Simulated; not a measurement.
A series of calculations on Bi$_{2}$Pd

## 1. Relaxation

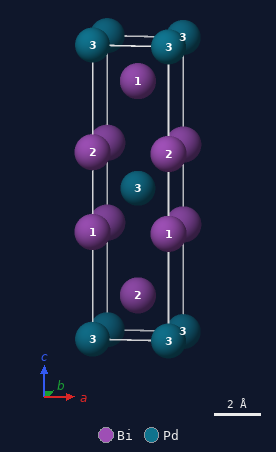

This is the input geometry for a relaxation of crystalline Bi$_{2}$Pd (built on the Bi2Pd-type type). A spheres-only model of the conventional cell (2 times the calculation's cell), seen slightly off an axis. Lengths and directions refer to the drawn axes.

Case: volume × 0.980.

All numbers below come from DFT PBE, scalar-relativistic, plane waves, PAW.

The input:
```yaml
crystal:
  lattice:
    - [-1.6969854179, 1.6969854179, 6.4995415748]
    - [1.6969854179, -1.6969854179, 6.4995415748]
    - [1.6969854179, 1.6969854179, -6.4995415748]
  atoms:
    - { symbol: Bi, position: [0.3642746126, 0.3642746126, 0.0] }
    - { symbol: Bi, position: [0.6357253874, 0.6357253874, 0.0] }
    - { symbol: Pd, position: [0.0, 0.0, 0.0] }
basis:
  ecutwfc: 420
  ecutrho_ratio: 4
kpoints:
  mp_grid: { grid: [14, 14, 14] }
hamiltonian:
  xc: pbe
scf:
  occupations: { method: gaussian, width: 0.05 }
output:
  forces: true
  stress: true
  eigenvalues: true
relax:
  f_tol: 0.01
  max_steps: 40
  cell: { stress_tol: 0.1, fix: [volume] }
```

Run as
```bash
dft run input.yaml --threads 4 --pin off --max-ram 7168MiB --backend cpu --events-out ev --progress --plain --runs-dir out
```

What does the optimiser find from here?

Answer. The largest moves relative to the cell, 0.019 Å, are those of Bi1 and Bi2. Bi1 goes along −c. Pd stays in place. The drawn cell changes at constant volume: a = b 3.394 → 3.401 Å (+0.2 %), c 12.999 → 12.944 Å (−0.4 %). Some distances before and after: Bi1–Pd3 2.979 → 2.990 Å, Bi1–Bi1 3.394 → 3.401 Å. The space group stays I4/mmm (No. 139). Over 1 accepted move (3 points after the start) the energy falls by 0.8 meV per atom. The largest force component goes from 0.11 to 0.0071 eV/Å. Pressure: 1.65 GPa at the start and 1.16 GPa at the end. The line search rejected the trial step at point 1 of the run, counted from 0. The SCF was repeated once at an unchanged geometry on a basis and grid sized afresh for the cell, which shifted the energy by less than 0.05 meV per atom at most. The run took 28 s on 4 threads of Arm Neoverse V2 (shared host), peak memory 0.69 GiB.

## 2. Relaxation

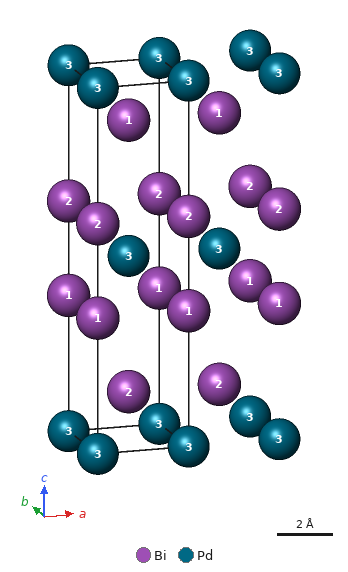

Starting structure of a crystal of Bi₂Pd (built on the Bi2Pd-type type). The picture is a spheres-only view of the conventional cell (2 times the calculation's cell), repeated 2 × 1 × 1 with one cell outlined, seen slightly off an axis. Lengths and directions refer to the drawn axes.

Case: volume × 1.100.

Method: DFT PBE, scalar-relativistic, plane waves, PAW.

Input
```yaml
crystal:
  lattice:
    - [-1.7438353097, 1.7438353097, 6.9086727606]
    - [1.7438353097, -1.7438353097, 6.9086727606]
    - [1.7438353097, 1.7438353097, -6.9086727606]
  atoms:
    - { symbol: Bi, position: [0.3710150109, 0.3710150109, 0.0] }
    - { symbol: Bi, position: [0.6289849891, 0.6289849891, 0.0] }
    - { symbol: Pd, position: [0.0, 0.0, 0.0] }
basis:
  ecutwfc: 420
  ecutrho_ratio: 4
kpoints:
  mp_grid: { grid: [14, 14, 14] }
hamiltonian:
  xc: pbe
scf:
  occupations: { method: gaussian, width: 0.05 }
output:
  forces: true
  stress: true
  eigenvalues: true
relax:
  f_tol: 0.01
  max_steps: 40
  cell: { stress_tol: 0.1, fix: [volume] }
```

Command:
```bash
dft run input.yaml --threads 4 --pin off --max-ram 7168MiB --backend cpu --events-out ev --progress --plain --runs-dir out
```

Question: Where does the relaxation end?

Answer: The largest moves relative to the cell, 0.048 Å, are those of Bi1 and Bi2. Bi1 goes along +c. Pd stays in place. The drawn cell changes at constant volume: a = b 3.488 → 3.454 Å (−1.0 %), c 13.817 → 14.086 Å (+1.9 %). Near-neighbour distances that change, for instance: Bi1–Pd3 3.043 → 3.016 Å. The space group stays I4/mmm (No. 139). The energy falls by 3.3 meV per atom in 4 accepted moves (5 points after the start). Largest force component: 0.17 eV/Å at the start, 0.001 eV/Å at the end. Pressure: −3.99 GPa at the start and −2.70 GPa at the end. The SCF was repeated once at an unchanged geometry on a basis and grid sized afresh for the cell, which shifted the energy by less than 0.05 meV per atom at most.

History of the run:

```json
{"step": "0", "E − E(0), meV/atom": "0.00", "largest force component, eV/Å": "0.1698", "pressure, GPa": "-3.99", "note": ""}
{"step": "1", "E − E(0), meV/atom": "-2.30", "largest force component, eV/Å": "0.1027", "pressure, GPa": "-2.25", "note": ""}
{"step": "2", "E − E(0), meV/atom": "-3.09", "largest force component, eV/Å": "0.0060", "pressure, GPa": "-2.82", "note": ""}
{"step": "3", "E − E(0), meV/atom": "-3.22", "largest force component, eV/Å": "0.0019", "pressure, GPa": "-2.80", "note": ""}
{"step": "4", "E − E(0), meV/atom": "-3.29", "largest force component, eV/Å": "0.0010", "pressure, GPa": "-2.70", "note": ""}
{"step": "5", "E − E(0), meV/atom": "-3.28", "largest force component, eV/Å": "0.0010", "pressure, GPa": "-2.70", "note": "same geometry, new basis"}
```

After the run, drawn alike:

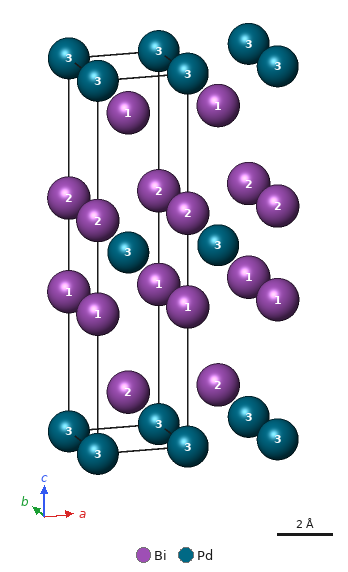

## 3. Distortion

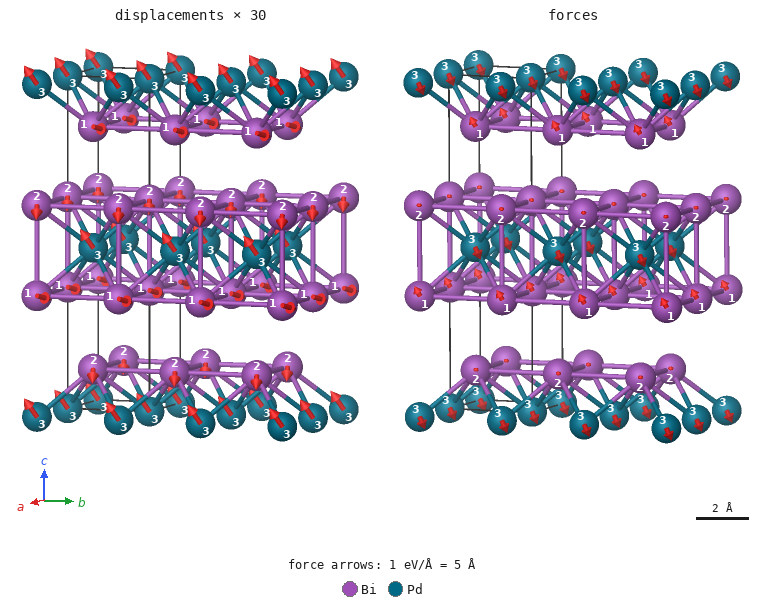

Left: a crystal of Bi₂Pd (built on the Bi2Pd-type type), with red arrows for the displacements applied to it (without the part that the change of the cell carries along). Right: the displaced structure with the computed forces. Besides, the cell is strained by +1.6 % roughly along [2 3 −1], −0.4 % along [2 −1 0], none along the third axis (volume +1.1 %). The picture is a ball-and-stick view of the conventional cell (2 times the calculation's cell), repeated 2 × 3 × 1 with one cell outlined, seen slightly off an axis. Lengths and directions refer to the drawn axes.

The calculation used DFT PBE, scalar-relativistic, plane waves, PAW. Settings: plane-wave cutoff 420 eV; k-point mesh 14 × 14 × 14; occupations gaussian; smearing width 0.05 eV; no spin polarisation.

Q: How do the forces relate to the distortion?

A: Atoms are displaced by 0.03 Å relative to the cell: Bi1 0.03 Å roughly along [−3 1 0], Pd3 0.03 Å along [2 −2 1]. No relaxation follows. Some distances before and after: Bi–Pd 2.999 → 2.966 to 3.057 Å, Bi–Bi 3.417 → 3.414 to 3.445 Å. The space group (tolerance 0.01 Å) goes from I4/mmm (No. 139) to P1 (No. 1). Energy change: +2.2 meV per atom. Pressure: 0.0 GPa before, −0.6 GPa after. The principal stresses (compression positive) are −0.3 GPa in a general direction near [3 −3 −1], −0.5 GPa along [3 1 1], −1.1 GPa in a general direction near [2 3 −1]. The largest force is 0.11 eV/Å, on Pd3, roughly along [−1 1 −1]. The forces mostly point back along the displacements (cosine −0.74).
